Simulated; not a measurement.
Sn$_{4}$CS$_{8}$Cl$_{4}$ (slab)

Input

```
crystal:
  lattice:
    - [7.3394829563, 0.0, 0.0]
    - [-3.6697414781, 6.3561786908, 0.0]
    - [0.0, 0.0, 23.4111884031]
  atoms:
    - { symbol: S, position: [0.1666666667, 0.3333333333, 0.3417169544] }
    - { symbol: S, position: [0.1666666667, 0.8333333333, 0.3417169544] }
    - { symbol: S, position: [0.6666666667, 0.3333333333, 0.3417169544] }
    - { symbol: S, position: [0.6666666667, 0.8333333333, 0.3417169544] }
    - { symbol: Sn, position: [0.0, 0.0, 0.4050083087] }
    - { symbol: Sn, position: [0.0, 0.5, 0.4050083087] }
    - { symbol: Sn, position: [0.5, 0.0, 0.4050083087] }
    - { symbol: Sn, position: [0.5, 0.5, 0.4050083087] }
    - { symbol: S, position: [0.3333333333, 0.1666666667, 0.4683040411] }
    - { symbol: S, position: [0.3333333333, 0.6666666667, 0.4683040411] }
    - { symbol: S, position: [0.8333333333, 0.1666666667, 0.4683040411] }
    - { symbol: S, position: [0.8333333333, 0.6666666667, 0.4683040411] }
    - { symbol: Cl, position: [0.1115935881, 0.1437761994, 0.6833678778] }
    - { symbol: C, position: [0.2663256062, 0.3110831425, 0.6267325641] }
    - { symbol: Cl, position: [0.3333333333, 0.1666666667, 0.5785077589] }
    - { symbol: Cl, position: [0.1204048666, 0.4082824217, 0.5899510054] }
    - { symbol: Cl, position: [0.4999898029, 0.5256384768, 0.6550950713] }
basis:
  ecutwfc: 420
kpoints:
  mp_grid: { grid: [3, 3, 1] }
hamiltonian:
  xc: pbe
  dispersion: d3bj
scf:
  occupations: { method: gaussian, width: 0.05 }
output:
  forces: true
  eigenvalues: true
  write_density: true
  write_potential: true
  elf: true
  volumetric_format: npy
relax:
  adjacent_minimum: "off"
  f_tol: 0.04
  max_steps: 100
  constraints: [{ sites: [0, 1, 2, 3] }]
efield:
  axis: 3
  dipole_correction: true
  ramp_width: 0.04
```

Run with:

```sh
dft run input.yaml --threads 2 --pin off --max-ram 6144MiB --backend cpu --events-out ev --progress --plain --runs-dir out
```

The fields are those of the relaxed geometry.

Theory: DFT PBE+D3(BJ), scalar-relativistic, plane waves, PAW.

The density is the valence pseudo-density of a PAW calculation; it isn't the true density close to the nuclei.

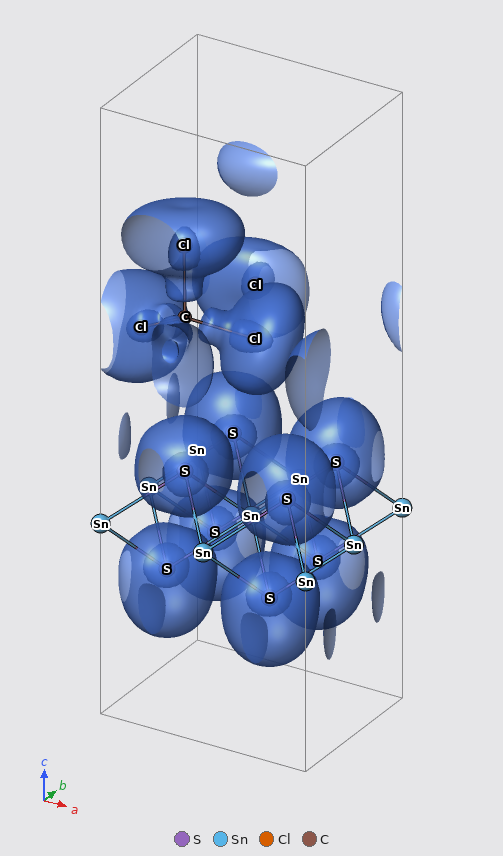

Figure 1. Isosurface of the electron localisation function at 0.7 (blue), seen slightly off an axis. Core shells and regions of very low density are left out. Sticks mark near contacts.

> Describe the localisation domains.

The ELF exceeds this value in four regions on Cl in which the atom's valence shell and bonds are merged and eight regions wrapped around S (the valence shell of each), counted in one cell of 17 atoms. Counts are for one cell; the picture repeats the cell along the surface. Profiles from the grid: C–Cl (1.78 Å): the ELF peaks at about 0.85 between the atoms; a covalent bond. Sn–S (2.58 Å): the ELF peaks at about 0.85 in the valence shell of S, 0.8 Å from its nucleus, and is about 0.55 at the midpoint.

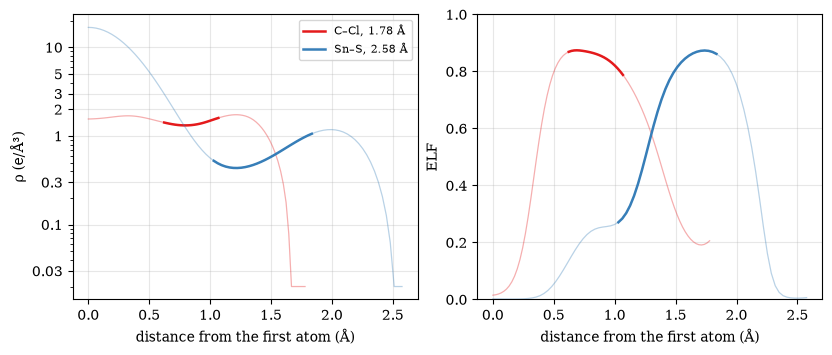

Figure 2. Valence pseudo-density and ELF along straight lines between neighbouring atoms. Thin, pale parts lie inside the atomic spheres.

> What can be read from the curves?

C–Cl (1.78 Å): ρ at the midpoint is about 1.4 e/Å³; the ELF peaks at about 0.85 between the atoms: a shared electron pair.
Sn–S (2.58 Å): the density is about 0.45 e/Å³ at the midpoint; the ELF peaks at about 0.85 in the valence shell of S, 0.8 Å from its nucleus, and is about 0.55 at the midpoint.

> Does the calculation make it a metal, or give it a gap?

It is gapped, with a Kohn–Sham gap of 1.6 eV at the computed k-points, an upper bound to the gap of this method.

Time and hardware: the PBE+D3(BJ) relaxation behind this (17 atoms in its input) took 15 min on 2 threads of Arm Neoverse V2, with a peak memory of 1.5 GiB. The host was shared with other jobs. The program was a development build.
